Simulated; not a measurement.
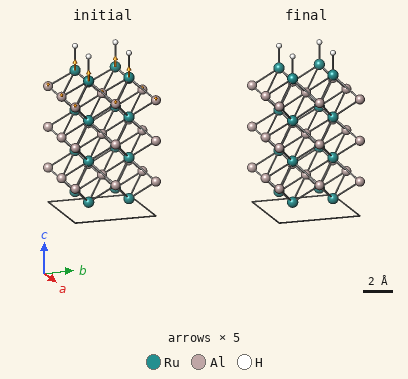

The structure of a slab of composition Al3HRu4 (cut from the Pm-3m phase) before (left) and after (right) a constrained relaxation, at one scale. The orange arrows give the displacements, 5 times their true length.

The picture is a ball-and-stick view of the 2 × 2 repeat of the cell, outlined in the plane, without the vacuum, seen slightly off an axis.

Case: H put at a top Ru site. The slab is the (1 0 0) face of AlRu with H on it. 3 atoms are held fixed.

Theory: DFT PBEsol, scalar-relativistic, plane waves, PAW. Set-up: plane-wave cutoff 420 eV; k-point mesh 10 × 10 × 1; occupations gaussian; smearing width 0.1 eV; no spin polarisation; dipole correction; atoms relaxed in a fixed cell; force threshold 0.03 eV/Å; at most 70 steps.

**Summarise the run.**

A Ru atom moves most: 0.17 Å along the normal (+c). Largest moves by element: Ru 0.17 Å, Al 0.06 Å. H stays in place. The cell stays as it was. Some distances before and after: Ru–Ru 2.876 → 3.050 Å, H–Ru 1.780 → 1.615 Å, Al–Ru 2.528 → 2.591 Å, Al–Ru 2.571 → 2.607 Å. Bond angles that change, for instance: Al–Ru–Al 112.7° → 108.7°, Al–Ru–H 123.6° → 125.7°, Al–Ru–Al 72.1° → 70.1°. After 3 geometry steps the energy has fallen by 0.192 eV per cell of the calculation. Largest force component left free by the constraints: 2.2 eV/Å at the start, 0.03 eV/Å at the end.

Limits of the set-up: the periodic images lie only 3.0 Å apart, so the values are limited by the cell's size.

Time and hardware: the PBEsol relaxation behind this (8 atoms in its input) took 44 s of wall time on 2 threads of Intel Xeon Platinum 8375C (Ice Lake), with a peak memory of 0.61 GiB. The command was `dft run input.yaml --threads 2 --pin off --max-ram 5120MiB --backend cpu --events-out ev --progress --plain --runs-dir out`. The host was shared with other jobs. The program was a development build.
